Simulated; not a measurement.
Consider Si.

Input

```
crystal:
  lattice:
    - [4.6594203132, 2.6901175721, 1.8589531703]
    - [-4.6594203132, 2.6901175721, 1.8589531703]
    - [0.0, -5.3802351441, 1.8589531703]
  atoms:
    - { symbol: Si, position: [0.019638053, 0.7223955813, 0.522480285] }
    - { symbol: Si, position: [0.9735504146, 0.2795721659, 0.4716047568] }
    - { symbol: Si, position: [0.7209430318, 0.7209430318, 0.7209430318] }
    - { symbol: Si, position: [0.2795721659, 0.4716047568, 0.9735504146] }
    - { symbol: Si, position: [0.4716047568, 0.9735504146, 0.2795721659] }
    - { symbol: Si, position: [0.7223955813, 0.522480285, 0.019638053] }
    - { symbol: Si, position: [0.2898157116, 0.2898157116, 0.2898157116] }
    - { symbol: Si, position: [0.522480285, 0.019638053, 0.7223955813] }
basis:
  ecutwfc: 420
kpoints:
  mp_grid: { grid: [12, 12, 12] }
hamiltonian:
  xc: lda
scf:
  occupations: { method: gaussian, width: 0.15 }
output:
  forces: true
  stress: true
  eigenvalues: true
  write_density: true
  write_potential: true
  elf: true
  volumetric_format: npy
```

Run with:

```sh
dft run input.yaml --threads 2 --pin off --max-ram 5120MiB --backend cpu --events-out ev --progress --plain --runs-dir out
```

Below, planes, directions and counts refer to the conventional cell (a = 9.32 Å, b = 9.32 Å, c = 5.58 Å, α = 90.00°, β = 90.00°, γ = 120.00°).

Space group R3; a cell that goes back to a database of computed crystals (as listed there, or changed since), not necessarily the ambient phase.

The calculation used an electronic-structure code, DFT LDA, scalar-relativistic, plane waves, PAW.

What can the converged valence pseudo-density and electron localisation function tell about the bonding?

Answer. Si–Si (2.34 Å): ρ is about 0.56 e/Å³ halfway; the ELF peaks at about 0.95 between the atoms.

Does the calculation make it a metal, or give it a gap?

Answer. It is metallic or semimetallic at this level of theory: no gap opens.

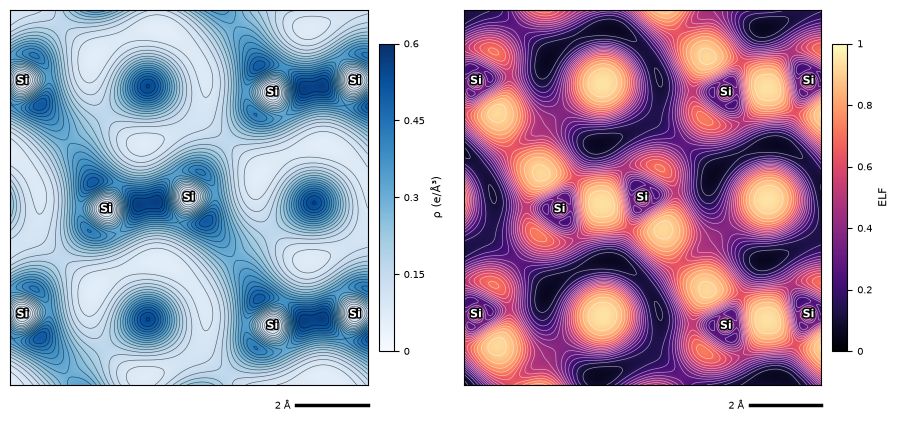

Computed valence pseudo-density and electron localisation function on the (101) plane of the conventional cell, in this order. Atoms just off the plane (Si, 0.9 Å away) can leave unmarked features too.

In a PAW calculation such maps are meaningful between the atoms, not at the nuclei.

Time and hardware: the LDA single point behind this (8 atoms in its input) needed 29 s on 2 threads of virtual AMD Turin (Zen 5), with a peak memory of 1 GiB. The host was shared with other jobs. The program was a development build.
